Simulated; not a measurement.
A series of calculations on SnP

Part 1: Relaxation

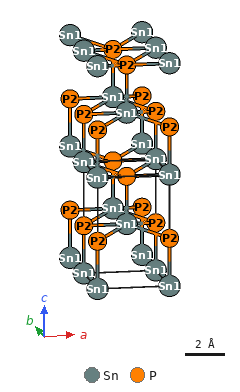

Starting structure of solid SnP (set up in I4mm). Style: ball-and-stick. Shown: the conventional cell (2 times the calculation's cell), repeated 1 × 2 × 2 with one cell outlined, slightly off an axis. Lengths and directions refer to the drawn axes.

The calculation used an electronic-structure code, DFT PBE, scalar-relativistic, plane waves, PAW.

The input:
```yaml
crystal:
  lattice:
    - [-1.9155, 1.9155, 2.9815]
    - [1.9155, -1.9155, 2.9815]
    - [1.9155, 1.9155, -2.9815]
  atoms:
    - { symbol: Sn, position: [0.0, 0.0, 0.0] }
    - { symbol: P, position: [0.428, 0.428, 0.0] }
basis:
  ecutwfc: 420
kpoints:
  mp_grid: { grid: [16, 16, 16] }
hamiltonian:
  xc: pbe
scf:
  occupations: { method: gaussian, width: 0.1 }
output:
  forces: true
  stress: true
  eigenvalues: true
relax:
  adjacent_minimum: "off"
  f_tol: 0.005
  max_steps: 80
  cell: { stress_tol: 0.05 }
```

Q: What does the optimiser find from here?

A: The largest moves relative to the cell, 0.011 Å, are those of Sn1 and P2. Sn1 goes along −c. By element the largest moves are Sn 0.011 Å, P 0.011 Å. The volume changes by +4.2 %, with a = b 3.831 → 3.866 Å (+0.9 %), c 5.963 → 6.104 Å (+2.4 %). Among the contacts that change: Sn1–P2 2.552 → 2.635 Å, Sn1–P2 (another image) 2.743 → 2.765 Å. The space group stays I4mm (No. 107). After 3 accepted moves (4 points after the start) the energy has fallen by 26.3 meV per cell of the calculation. Largest force component: 0.39 eV/Å at the start, 0.0002 eV/Å at the end. Pressure: 3.29 GPa at the start and 0.01 GPa at the end. The SCF was repeated once at an unchanged geometry on a basis and grid sized afresh for the cell, which shifted the energy by 0.5 meV per cell of the calculation at most.

After the run, drawn alike:

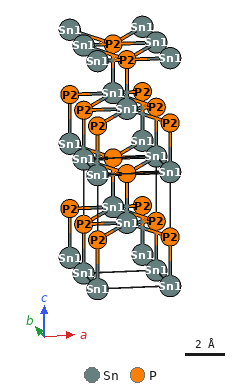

Part 2: Relaxation

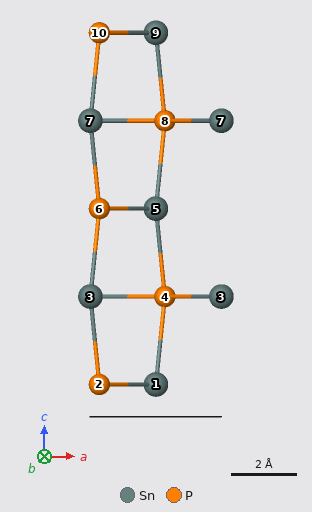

A slab of composition SnP (cut from the I4mm phase), before the relaxation. Style: ball-and-stick. Shown: the cell of the calculation, outlined in the plane, without the vacuum, along the b axis.

Case: (1 1 0) slab, atoms relaxed. The slab is the (1 1 0) face of SnP.

Method: DFT PBE, scalar-relativistic, plane waves, PAW.

The input:
```yaml
crystal:
  lattice:
    - [4.0973378973, 0.0, 0.0]
    - [0.4500122265, 4.0725504099, 0.0]
    - [0.0, 0.0, 25.9341028694]
  atoms:
    - { symbol: Sn, position: [0.5018337718, 0.5018337718, 0.2891945034] }
    - { symbol: P, position: [0.0701662282, 0.0701662282, 0.2891945034] }
    - { symbol: Sn, position: [0.0018337718, 0.0018337718, 0.3945972517] }
    - { symbol: P, position: [0.5701662282, 0.5701662282, 0.3945972517] }
    - { symbol: Sn, position: [0.5018337718, 0.5018337718, 0.5] }
    - { symbol: P, position: [0.0701662282, 0.0701662282, 0.5] }
    - { symbol: Sn, position: [0.0018337718, 0.0018337718, 0.6054027483] }
    - { symbol: P, position: [0.5701662282, 0.5701662282, 0.6054027483] }
    - { symbol: Sn, position: [0.5018337718, 0.5018337718, 0.7108054966] }
    - { symbol: P, position: [0.0701662282, 0.0701662282, 0.7108054966] }
basis:
  ecutwfc: 420
kpoints:
  mp_grid: { grid: [9, 9, 1] }
hamiltonian:
  xc: pbe
scf:
  occupations: { method: gaussian, width: 0.1 }
output:
  forces: true
  eigenvalues: true
relax:
  adjacent_minimum: "off"
  f_tol: 0.02
  max_steps: 60
efield:
  axis: 3
  dipole_correction: true
```

Q: Predict the outcome.

A: The largest moves relative to the layer's centre, 0.11 Å, are those of Sn1 and Sn9. Sn9 goes at 8° to the normal (−c side). By element the largest moves are Sn 0.11 Å, P 0.02 Å. The cell stays as it was. Near-neighbour distances that change, for instance: P8–Sn9 2.765 → 2.665 Å, P2–Sn3 2.765 → 2.703 Å, P6–Sn7 2.765 → 2.822 Å, P4–Sn5 2.765 → 2.759 Å. Bond angles that change, for instance: P2–Sn1–P4 98.7° → 101.7°, Sn1–P2–Sn3 98.7° → 96.2°, P2–Sn1–P4 88.7° → 90.7°. Over 4 geometry steps the energy falls by 67.6 meV per cell of the calculation. Largest force component: 0.38 eV/Å at the start, 0.0068 eV/Å at the end.

After the run, drawn alike:

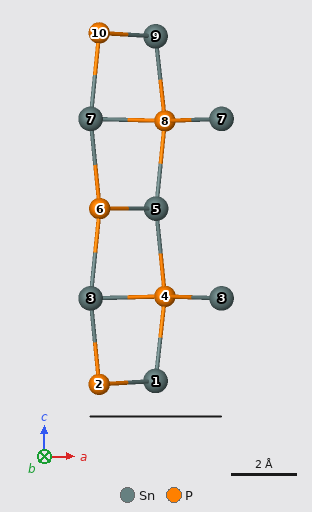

Part 3: A change

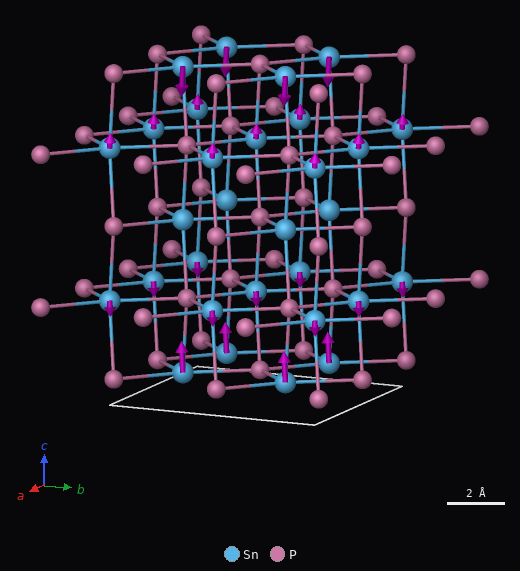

A (1 1 0) slab of SnP as cut from the relaxed bulk. The purple arrows show how the atoms are displaced, magnified 10 times. Style: ball-and-stick. Shown: the 2 × 2 repeat of the cell, outlined in the plane, without the vacuum, slightly off an axis.

Level of theory: DFT PBE, scalar-relativistic, plane waves, PAW. (plane-wave cutoff 420 eV; occupations gaussian; smearing width 0.1 eV; no spin polarisation) The k-mesh is chosen for each cell (9×9×13, 9×9×1).

> Describe the change and its computed effect.

The atoms of the slab are relaxed at the bulk's in-plane cell. The surface energy (mean of the two faces) falls from 0.47 to 0.44 J/m². The top spacing, between the SnP and SnP planes, goes from 2.73 to 2.65 Å (−3.0 %), the bottom one (SnP to SnP) from 2.73 to 2.65 Å (−3.0 %). The top plane rumples by 0.11 Å. The work function of the top face goes from 4.25 to 4.29 eV. The lattice vectors keep their values. The largest moves relative to the layer's centre, 0.11 Å, are those of Sn atoms. Largest moves by element: Sn 0.11 Å, P 0.02 Å. Some distances before and after: P–Sn 2.765 → 2.665 to 2.822 Å, P–Sn 2.635 → 2.629 to 2.641 Å.

Wall time of the runs, where recorded: PBE single point (2 runs, 2 to 10 atoms), 14 to 56 s each on one thread (processor not recorded); PBE cell relaxation (2 atoms), 1.9 min on one thread of Arm Neoverse V2; PBE relaxation (10 atoms), 4.8 min on one thread (processor not recorded). Each time covers all that its run computed. Some hosts were shared, and the program was a development build.
